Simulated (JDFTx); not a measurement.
# CsI: 7 runs along one coordinate

System: CsI (2 atoms in the cell).
Method: Kohn-Sham DFT of a periodic cell, PBE, PseudoDojo-SR-PBE-0.5-standard, no spin polarisation (JDFTx 1.7.0 (patched build)).

The 7 runs differ only in the geometry, by an even scaling of the cell at fixed fractional positions. The structure derives from a Materials Project entry.

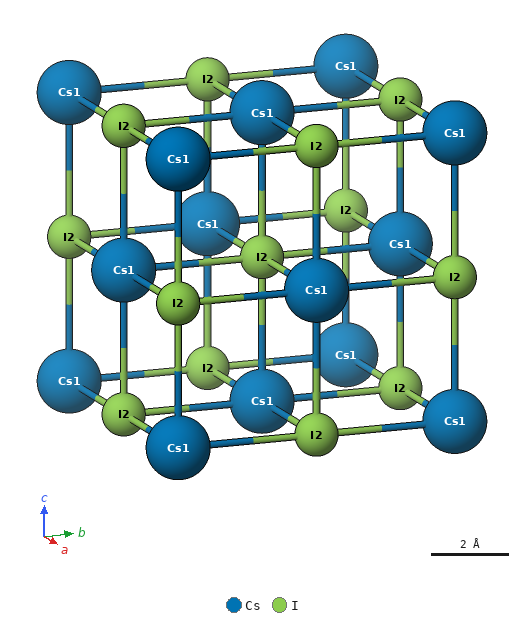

Figure 1. The structure of run 4 (ball-and-stick view of the cell 4 times as large as that of the calculation, set on its symmetry axes, seen slightly off an axis; atoms are numbered from 1 in the order of the input).

**Input of run 4**
```
lattice \
    0.0000000000     7.3795340607     7.3795340607 \
    7.3795340607     0.0000000000     7.3795340607 \
    7.3795340607     7.3795340607     0.0000000000
coords-type Lattice
ion Cs     0.0000000000     0.0000000000     0.0000000000 1
ion I      0.5000000000     0.5000000000     0.5000000000 1

ion-species pseudo/Cs.upf
ion-species pseudo/I.upf
elec-cutoff 35
elec-ex-corr gga-PBE
kpoint-folding 6 6 6
elec-smearing Fermi 0.0018374661
elec-n-bands 14
electronic-SCF nIterations 100 energyDiffThreshold 1e-08
electronic-minimize nIterations 30 energyDiffThreshold 1e-7
forces-output-coords Cartesian

dump-name run.$VAR
dump End Ecomponents EigStats BandEigs Kpoints Forces Stress ElecDensity Dtot KEdensity
```

Command:
```bash
jdftx -c 1 -i CsI.in -o CsI.out
```

Lattice vectors (Å) and fractional positions of run 4:
```
   0.000000    3.905081    3.905081
   3.905081    0.000000    3.905081
   3.905081    3.905081    0.000000
Cs  0.000000  0.000000  0.000000
I   0.500000  0.500000  0.500000
```

Run 3 differs from it as follows:
```diff
-    0.0000000000     7.3795340607     7.3795340607 \
-    7.3795340607     0.0000000000     7.3795340607 \
-    7.3795340607     7.3795340607     0.0000000000
+    0.0000000000     7.3300054942     7.3300054942 \
+    7.3300054942     0.0000000000     7.3300054942 \
+    7.3300054942     7.3300054942     0.0000000000
```

**Results, with one run withheld**

| run | volume per atom (Å³) | free energy per atom, from the lowest run given (meV) | pressure (GPa) | gap on the mesh (eV) |
| --- | --- | --- | --- | --- |
| 1 | 55.978 | 10.27 | 0.78 | 4.03 |
| 2 | 57.169 | 5.34 | 0.54 | 3.99 |
| 3 | 58.360 | ? | ? | ? |
| 4 | 59.551 | 0.39 | 0.13 | 3.90 |
| 5 | 60.742 | 0.00 | −0.03 | 3.86 |
| 6 | 61.933 | 0.79 | −0.18 | 3.82 |
| 7 | 63.124 | 2.63 | −0.32 | 3.78 |

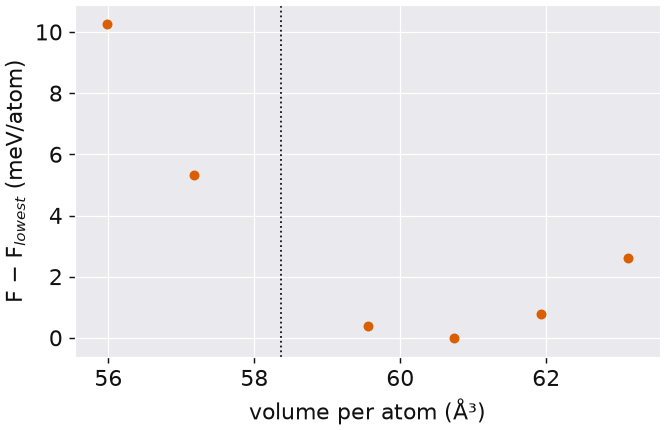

Figure 2. Free energy per atom of the runs given; the dotted line marks run 3.

What should run 3 give?

A cubic polynomial in V^(−2/3) (the Birch–Murnaghan form), fitted to the 6 runs given, misses them by under 0.01 meV per atom. With x = V^(−2/3) − 0.06550 Å⁻², it reads F = 0.30523 + 1049.6 x + 8.4704e+05 x² + 7.4495e+06 x³ (meV per atom). At run 3 it gives 2.11 meV per atom, and the run itself gives 2.11. The slope of the fit gives a pressure −dF/dV of 0.33 GPa there, and the run prints 0.32 GPa. The fit has its minimum at 60.518 Å³ per atom, where V d²F/dV² gives 8.25 GPa: the bulk modulus at this level, since symmetry fixes the shape and the positions. The gap on the mesh goes, without turning, from 4.03 eV in run 1 to 3.78 eV in run 7; run 3 has 3.94 eV. These are gaps of this functional on this mesh, which can miss the band edges; they aren't the measured gap.

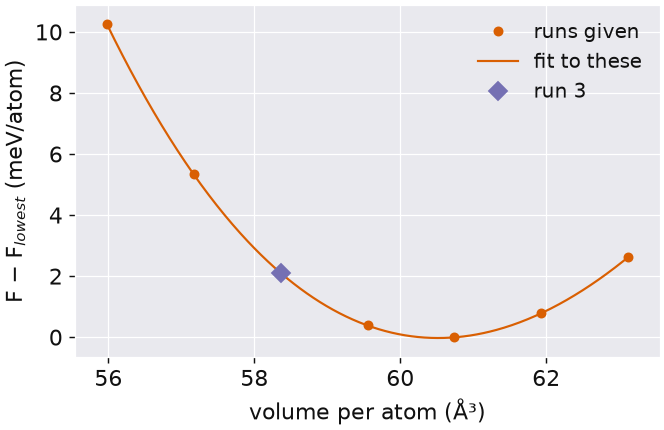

Figure 3. The fit and the withheld run.

**Some lines of the output (run 3)**
```
[...]
unit cell volume = 787.667
     Etot =      -32.1815659222966417
        F =      -32.1815659222966417
	HOMO-LUMO gap: +0.144896
	Optical gap  : +0.144896 at state 0 ( [ +0.000000 +0.000000 +0.000000 ] spin 0 )
```

Notes on the run: WARNING: large normalization error in atomic orbital 2s (integral: 0.961980). Points of doubt noted for this run: empty levels loose.

Cost: 7 timed runs behind this (PBE equation of state; inputs of 2 atoms) took 1.9 to 2.2 min of wall time each (median 1.9 min), on one thread of Intel Xeon Platinum 8488C (Sapphire Rapids). The hosts were shared with other jobs.
